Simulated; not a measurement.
Zr7Si8O32: several calculations on one system

## 1. Relaxation

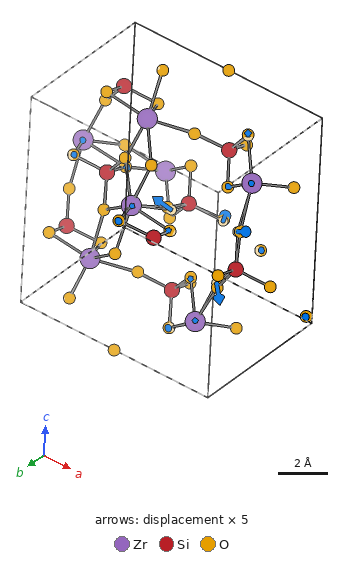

This is a relaxation of a defect cell of composition Zr7Si8O32. The starting structure is drawn faded, the final one solid; blue arrows show the displacements, magnified 5 times.

Style: ball-and-stick. Shown: the cell of the calculation (origin shifted), from a free direction.

Case: Zr vacancy (site a), charge +0, atoms relaxed at the host's cell.

These are results of DFT PBE, scalar-relativistic, plane waves, PAW, not measurements. (plane-wave cutoff 420 eV; k-point mesh 2 × 2 × 2; occupations gaussian; smearing width 0.01 eV; mesh shifted by (0.5, 0.5, 0.5); collinear spin; atoms relaxed in a fixed cell; force threshold 0.025 eV/Å; at most 45 steps)

Which element moves most?

Answer. Oxygen: up to 0.24 Å, against 0.05 Å for zirconium.

What did the optimiser do to the structure, and how much energy did it gain?

Answer. The largest moves, 0.24 Å, are those of O atoms. By element the largest moves are O 0.24 Å, Zr 0.05 Å, Si 0.02 Å. The cell doesn't change. Among the contacts that change: O–Zr 2.283 → 2.175 Å, O–Zr 2.153 → 2.079 Å, O–Zr 2.283 → 2.340 Å, O–Zr 2.153 → 2.122 Å. Among the angles between lasting bonds that change: O–Si–O 97.0° → 112.3°, Zr–O–Si 149.7° → 165.0°, O–Si–O 116.1° → 111.5°. The energy falls by 0.829 eV per cell of the calculation in 5 accepted moves (6 points after the start). The largest force component goes from 1.6 to 0.023 eV/Å. 1 step only repeated the SCF at the same geometry.

## 2. Relaxation

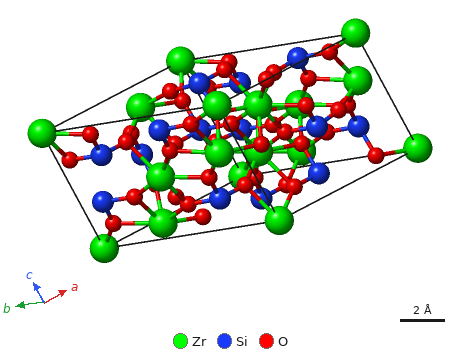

This is the input geometry for a relaxation of a defect cell of composition Zr$_{7}$Si$_{8}$O$_{32}$ (cell charge −1). Style: ball-and-stick. Shown: the cell of the calculation, from a free direction.

Case: Zr vacancy (site a), charge -1, atoms relaxed at the host's cell.

These are results of DFT PBE, scalar-relativistic, plane waves, PAW, not measurements.

(plane-wave cutoff 420 eV; k-point mesh 2 × 2 × 2; occupations gaussian; smearing width 0.01 eV; mesh shifted by (0.5, 0.5, 0.5); collinear spin; atoms relaxed in a fixed cell; force threshold 0.025 eV/Å; at most 45 steps)

```xyz
47
Lattice="0.0000 6.6775 -6.0235 -6.6775 0.0000 6.0235 6.6775 0.0000 6.0235" Properties=species:S:1:pos:R:3 pbc="T T T"
Zr    0.0000    0.0000    6.0235
Zr    3.3388    3.3388    3.0117
Zr    0.0000    0.0000    0.0000
Zr   -0.0351    3.3388    1.5467
Zr    3.3388    6.6424   -1.5467
Zr    0.0351    3.3388    7.5702
Zr   -3.3388    0.0351    4.4768
Si    3.3388    3.3388    0.0220
Si    0.0000    0.0000    9.0352
Si    3.3388    3.3388    6.0014
Si    0.0000    0.0000    3.0117
Si   -3.3388    6.6773    1.5020
Si   -0.0002    3.3388    4.5215
Si    3.3388    0.0002    7.5255
Si    0.0002    3.3388   -1.5020
O    -3.3388    2.0023    5.1493
O     0.0186    5.4521    1.9290
O     3.3388    2.0980    4.9129
O    -0.0186    5.4521   -4.0945
O    -2.0997    6.6386    0.4285
O     1.2706    3.3388    3.4880
O     4.5778    0.0389    6.4520
O    -5.4992    3.3388    3.3968
O    -4.5778    6.6386    0.4285
O    -1.1783    3.3388    3.3968
O     2.0997    0.0389    6.4520
O     5.4069    3.3388    3.4880
O     0.0186    1.2254    1.9290
O     3.3388    4.6753   -0.8742
O    -0.0186    1.2254    7.9524
O    -3.3388    4.5796   -1.1106
O     2.0980    3.3388    1.1106
O    -1.2254    0.0186   10.1180
O     2.0023    3.3388    6.8977
O    -1.2254    6.6589   -1.9290
O     3.3388    1.2706    2.5355
O    -0.0389    4.5778    5.5950
O    -3.3388    1.1783    2.6267
O     0.0389    4.5778   -0.4285
O    -3.3388    5.4992    2.6267
O    -0.0389    2.0997    5.5950
O     3.3388    5.4069    2.5355
O     0.0389    2.0997   -0.4285
O     1.2254    0.0186    4.0945
O    -2.0980    3.3388    7.1341
O     1.2254    6.6589    4.0945
O    -2.0023    3.3388    0.8742
```

> Where does the relaxation end?

After 3 accepted moves (4 points after the start) the energy has fallen by 33.4 meV per cell of the calculation. The largest force component goes from 0.3 to 0.024 eV/Å. 1 step only repeated the SCF at the same geometry. The largest moves, 0.030 Å, are those of O23, O25, O38 and O40. O40 goes roughly along [3 2 2]. By element the largest moves are O 0.030 Å, Zr 0.020 Å, Si 0.003 Å. The cell doesn't change. Among the contacts that change: Zr4–O25 2.175 → 2.135 Å, Zr4–O21 2.340 → 2.362 Å, Zr4–O32 2.177 → 2.193 Å, Si12–O40 1.629 → 1.617 Å. Cost: 4 min on 4 threads of Arm Neoverse V2 (shared host), peak memory 2.5 GiB.

Limits of the set-up: the cell is charged, on a uniform background, and energies carry no finite-size correction.

## 3. Defect

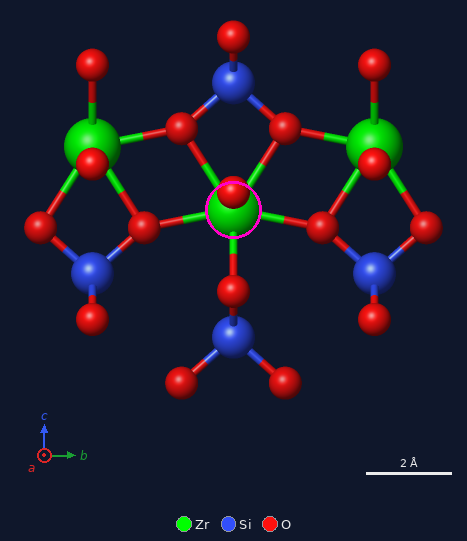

Perfect ZrSiO4. A ball-and-stick model of the atoms within 5.4 Å of one point, in a slice 5.0 Å thick across the line of sight, seen along the a axis.

Theory: DFT PBE, scalar-relativistic, plane waves, PAW. Settings: plane-wave cutoff 420 eV; k-point mesh 2 × 2 × 2; occupations gaussian; smearing width 0.01 eV; mesh shifted by (0.5, 0.5, 0.5); collinear spin. The cell is small and the k-mesh coarse, so the numbers are rough. A uniform background neutralises the charged cell. The axes drawn are those of the host's conventional cell.

A zirconium atom is taken out (a vacancy) at the ringed place, in charge state −2. The supercell has 48 sites, and the atoms are relaxed at the host's cell.

Predict the relaxed surroundings of the defect.

Answer. Around the empty Zr site the host had 8 O at 2.15 to 2.28 Å; after relaxation the nearest atoms are 8 O at 2.23 to 2.52 Å. Of the host's atoms, an oxygen atom moves furthest from its site, by 0.24 Å.

The relaxed defect, seen from the same direction:

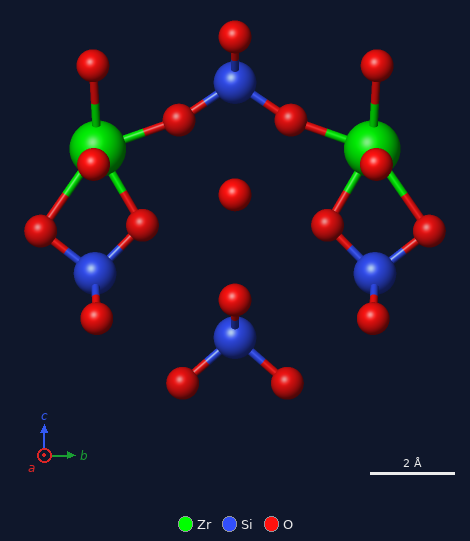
